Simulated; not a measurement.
# Calculations on SiO2

### Relaxation

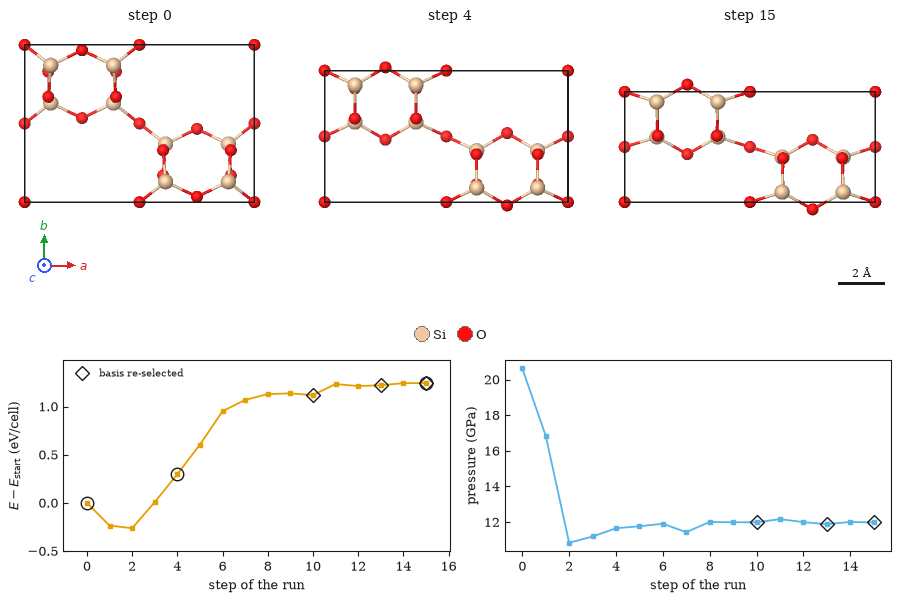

Frames of a relaxation of solid SiO₂ (set up in Ima2), marked on the history of the run. A ball-and-stick model of the conventional cell (2 times the calculation's cell), seen along the c axis. Lengths and directions refer to the drawn axes.

Case: relaxed at 12 GPa.

The calculation used DFT LDA, scalar-relativistic, plane waves, PAW.

The input:
```yaml
crystal:
  lattice:
    - [-5.0809415241, 3.4793711539, 2.2614427185]
    - [5.0809415241, -3.4793711539, 2.2614427185]
    - [5.0809415241, 3.4793711539, -2.2614427185]
  atoms:
    - { symbol: Si, position: [0.8708575953, 0.614377913, 0.4833211608] }
    - { symbol: Si, position: [0.1310567522, 0.3875364345, 0.5166788392] }
    - { symbol: Si, position: [0.8708575953, 0.8875364345, 0.7564796823] }
    - { symbol: Si, position: [0.1310567522, 0.114377913, 0.2435203177] }
    - { symbol: O, position: [0.830854704, 0.763569673, 0.2724700414] }
    - { symbol: O, position: [0.1098954744, 0.1098954744, 0.0] }
    - { symbol: O, position: [0.4910996316, 0.263569673, 0.4327149691] }
    - { symbol: O, position: [0.4910996316, 0.5583846625, 0.7275299586] }
    - { symbol: O, position: [0.1058960671, 0.3216548225, 0.2842412446] }
    - { symbol: O, position: [1.037413578, 0.8216548225, 0.7157587554] }
    - { symbol: O, position: [0.1098954744, 0.6098954744, 0.5] }
    - { symbol: O, position: [0.830854704, 0.0583846625, 0.5672850309] }
basis:
  ecutwfc: 420
kpoints:
  mp_grid: { grid: [6, 6, 6] }
hamiltonian:
  xc: lda
scf:
  occupations: { method: gaussian, width: 0.02 }
output:
  forces: true
  stress: true
  eigenvalues: true
  write_density: true
  write_potential: true
  elf: true
  volumetric_format: npy
relax:
  adjacent_minimum: "off"
  f_tol: 0.008
  max_steps: 50
  cell: { stress_tol: 0.08, p_target: 12.0 }
```

Launched with:
```bash
dft run input.yaml --threads 2 --pin off --max-ram 5120MiB --backend cpu --events-out ev --progress --plain --runs-dir out
```

What happens along the run?

The largest moves relative to the cell, 0.51 Å, are those of O9 and O10. O10 goes along [0 3 −1]. By element the largest moves are O 0.51 Å, Si 0.25 Å. The drawn cell changes as follows: a 10.162 → 11.086 Å (+9.1 %), b 6.959 → 4.882 Å (−29.8 %), c 4.523 → 4.468 Å (−1.2 %); the volume changes by −24.4 %. Near-neighbour distances that change, for instance: Si1–O5 1.573 → 1.629 Å, Si1–O10 1.573 → 1.624 Å, Si1–O11 1.546 → 1.590 Å, Si1–O7 1.566 → 1.604 Å. Among the angles between lasting bonds that change: Si1–O7–Si4 127.1° → 114.4°, Si1–O10–Si3 123.9° → 112.5°, O6–Si4–O9 110.2° → 120.5°. The space group stays Ima2 (No. 46). After 12 accepted moves (15 points after the start) the energy has risen by 1.244 eV per cell of the calculation. With the target pressure of 12 GPa, the enthalpy E + pV changes by −1.677 eV per cell of the calculation. Largest force component: 1.3 eV/Å at the start, 0.0025 eV/Å at the end. The pressure goes from 20.62 to 11.98 GPa. At 3 points the geometry stayed and the basis and grid were re-selected for the new cell (energy shift of 17.5 meV per cell of the calculation at most each time). From step 0 to 4: O atoms move most (0.36 Å), volume −13.3 %, energy +0.298 eV per cell of the calculation. From step 4 to 15: O atoms move most (0.20 Å), volume −12.8 %, energy +0.946 eV per cell of the calculation.

```
step  E − E(0), meV/atom  largest force component, eV/Å  pressure, GPa  volume, Å³/atom                      note
   0                0.00                         1.3349          20.62           13.326                          
   1              -19.60                         0.9545          16.84           13.271                          
   2              -21.93                         0.4043          10.84           12.726                          
   3                0.65                         0.2618          11.19           12.117                          
   4               24.83                         0.3092          11.65           11.554                          
   5               50.37                         0.2385          11.76           11.003                          
   6               79.27                         0.0787          11.91           10.470                          
   7               89.08                         0.0711          11.43           10.314                          
   8               94.07                         0.0113          12.01           10.237                          
   9               94.70                         0.0030          11.99           10.228                          
  10               93.24                         0.0051          11.98           10.228  same geometry, new basis
  11              102.77                         0.0165          12.16           10.078                          
  12              101.06                         0.0048          12.00           10.103                          
  13              101.74                         0.0050          11.88           10.103  same geometry, new basis
  14              103.52                         0.0025          12.01           10.076                          
  15              103.70                         0.0025          11.98           10.076  same geometry, new basis
```

### Relaxation

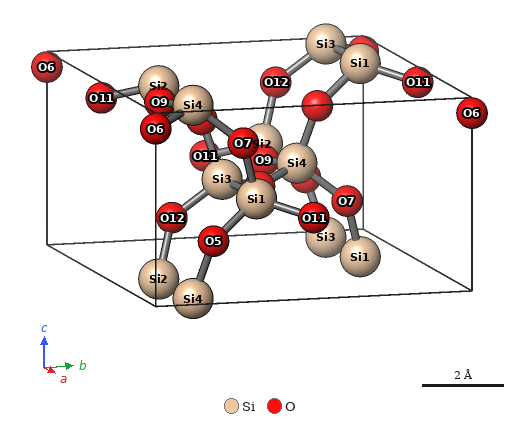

Crystalline SiO2 (set up in Ima2), before the relaxation. A ball-and-stick model of the conventional cell (2 times the calculation's cell), seen slightly off an axis. Lengths and directions refer to the drawn axes.

Case: relaxed at 4 GPa.

Level of theory: DFT LDA, scalar-relativistic, plane waves, PAW.

Input file:
```yaml
crystal:
  lattice:
    - [-4.7572584713, 4.0810863089, 2.4260100046]
    - [4.7572584713, -4.0810863089, 2.4260100046]
    - [4.7572584713, 4.0810863089, -2.4260100046]
  atoms:
    - { symbol: Si, position: [0.8503529687, 0.5921371023, 0.4422869436] }
    - { symbol: Si, position: [0.1498501587, 0.4080660251, 0.5577130564] }
    - { symbol: Si, position: [0.8503529687, 0.9080660251, 0.7582158664] }
    - { symbol: Si, position: [0.1498501587, 0.0921371023, 0.2417841336] }
    - { symbol: O, position: [0.8999372232, 0.7559131525, 0.2617239421] }
    - { symbol: O, position: [0.0801606701, 0.0801606701, 0.0] }
    - { symbol: O, position: [0.4941892104, 0.2559131525, 0.3559759293] }
    - { symbol: O, position: [0.4941892104, 0.6382132811, 0.7382760579] }
    - { symbol: O, position: [0.1301847237, 0.2809287489, 0.3492559749] }
    - { symbol: O, position: [0.931672774, 0.7809287489, 0.6507440251] }
    - { symbol: O, position: [0.0801606701, 0.5801606701, 0.5] }
    - { symbol: O, position: [0.8999372232, 0.1382132811, 0.6440240707] }
basis:
  ecutwfc: 420
kpoints:
  mp_grid: { grid: [6, 6, 6] }
hamiltonian:
  xc: lda
scf:
  occupations: { method: gaussian, width: 0.02 }
output:
  forces: true
  stress: true
  eigenvalues: true
relax:
  adjacent_minimum: "off"
  f_tol: 0.008
  max_steps: 50
  cell: { stress_tol: 0.08, p_target: 4.0 }
```

Run as
```bash
dft run input.yaml --threads 2 --pin off --max-ram 5120MiB --backend cpu --events-out ev --progress --plain --runs-dir out
```

Predict the outcome.

Answer. The largest moves relative to the cell, 0.54 Å, are those of O5, O7, O8 and O12. O8 goes roughly along [1 1 1]. Largest moves by element: O 0.54 Å, Si 0.26 Å. The drawn cell changes as follows: a 9.515 → 10.437 Å (+9.7 %), b 8.162 → 7.147 Å (−12.4 %), c 4.852 → 4.645 Å (−4.3 %); the volume changes by −8.1 %. Among the contacts that change: Si1–O10 1.566 → 1.615 Å, Si1–O7 1.565 → 1.609 Å, Si1–O11 1.553 → 1.588 Å. Bond angles that change, for instance: Si1–O10–Si3 147.5° → 123.9°, Si1–O7–Si4 138.1° → 127.1°, Si3–O6–Si4 151.0° → 142.8°. The space group stays Ima2 (No. 46). Over 17 accepted moves (25 points after the start) the energy falls by 23.0 meV per atom. With the target pressure of 4 GPa, the enthalpy E + pV changes by −54.5 meV per atom. Largest force component: 0.89 eV/Å at the start, 0.0043 eV/Å at the end. Pressure: 14.84 GPa at the start and 4.01 GPa at the end. The line search rejected the trial steps at points 7, 9, 12, 18 of the run, counted from 0. The SCF was repeated 4 times at an unchanged geometry on a basis and grid sized afresh for the cell, which shifted the energy by 1.4 meV per atom at most.

The end point in the same view:

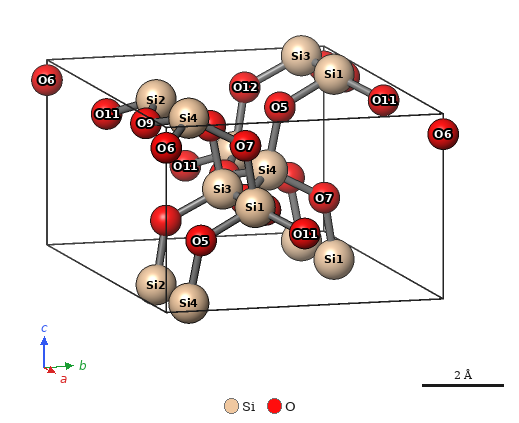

### A change

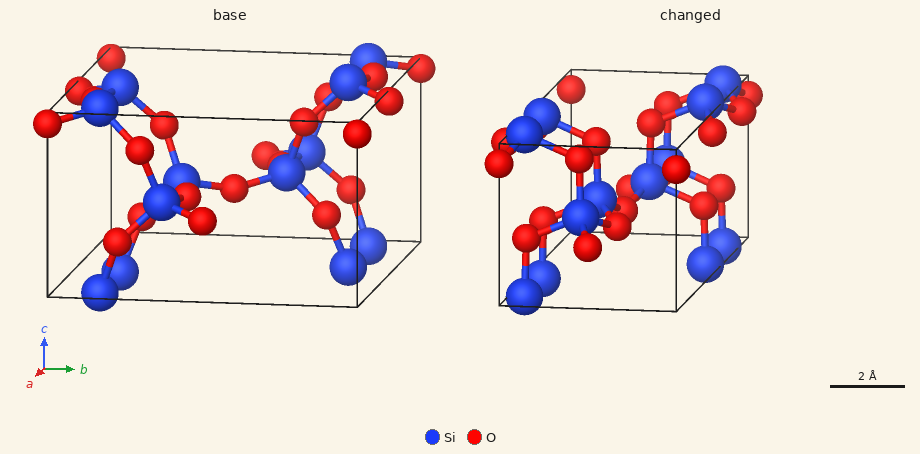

Left: crystalline SiO$_{2}$ (set up in Ima2). Right: the same structure after one change, at the same scale. The picture is a ball-and-stick view of the conventional cell (2 times the calculation's cell), seen slightly off an axis. Lengths and directions refer to the drawn axes.

Level of theory: DFT LDA, scalar-relativistic, plane waves, PAW. Settings: plane-wave cutoff 420 eV; k-point mesh 6 × 6 × 6; occupations gaussian; smearing width 0.02 eV; no spin polarisation.

The crystal is put under a hydrostatic pressure of 12 GPa. Cell and atoms are relaxed at that pressure.

How do the computed properties respond?

Answer. Energy change: +225 meV per atom. The pressure goes from 0.0 to 12.0 GPa. The volume changes by −43.1 %, with a 9.789 → 11.086 Å (+13.2 %), b 8.533 → 4.882 Å (−42.8 %), c 5.091 → 4.468 Å (−12.2 %). The largest moves relative to the cell, 1.04 Å, are those of O atoms. Largest moves by element: O 1.04 Å, Si 0.50 Å. Some distances before and after: O–Si 1.609 → 1.604 to 1.629 Å, O–Si 1.597 → 1.590 Å. The space group stays Ima2 (No. 46).

Run times: 3 of the runs behind this (inputs of 12 atoms) took 3.9 to 9.9 min of wall time each, on 2 threads of Arm Neoverse V1. For example: LDA cell relaxation, 3.9 min. The hosts were shared with other jobs. The program was a development build.
